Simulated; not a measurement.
Consider ZrH2.

Input file:

```
crystal:
  lattice:
    - [0.0, 2.409225, 2.409225]
    - [2.409225, 0.0, 2.409225]
    - [2.409225, 2.409225, 0.0]
  atoms:
    - { symbol: Zr, position: [0.0, 0.0, 0.0] }
    - { symbol: H, position: [0.75, 0.75, 0.75] }
    - { symbol: H, position: [0.25, 0.25, 0.25] }
kpoints:
  mp_grid:
    grid: [13, 13, 13]
hamiltonian:
  xc: pbesol
  pseudopotentials:
    kind: paw
scf:
  occupations:
    method: gaussian
    width: 0.1
output:
  write_density: true
  volumetric_format: npy
  elf: true
  dos:
    de: 0.05
    method:
      smearing:
        sigma: 0.1
    projected: true
```

Run with:

```sh
python analyse_zrh2.py
```

Below, planes, directions and counts refer to the conventional cell (a = 4.82 Å, b = 4.82 Å, c = 4.82 Å, α = 90.00°, β = 90.00°, γ = 90.00°).

Space group Fm-3m; a cell that goes back to a database of computed crystals (as listed there, or changed since), not necessarily the ambient phase.

Theory: DFT PBEsol, plane waves, PAW.

> Predict the valence pseudo-density and electron localisation function between the atoms.

Zr–H (2.09 Å): the density is about 0.49 e/Å³ at the midpoint; the ELF climbs to about 1 towards the hydrogen.

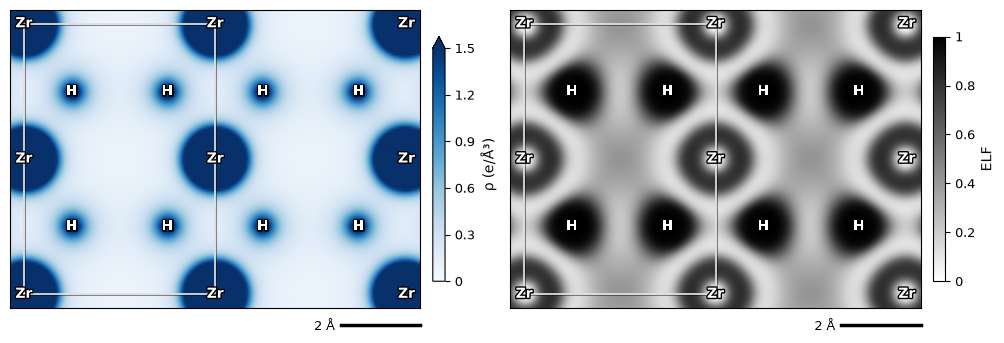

Computed valence pseudo-density and electron localisation function on the (101) plane of the conventional cell, in this order. 

In a PAW calculation such maps are meaningful between the atoms, not at the nuclei.

Timing: the run behind this (3 atoms in its input) took 1.9 s (wall time) on one thread of Arm Neoverse V1. The host was shared, and the program was a development build.
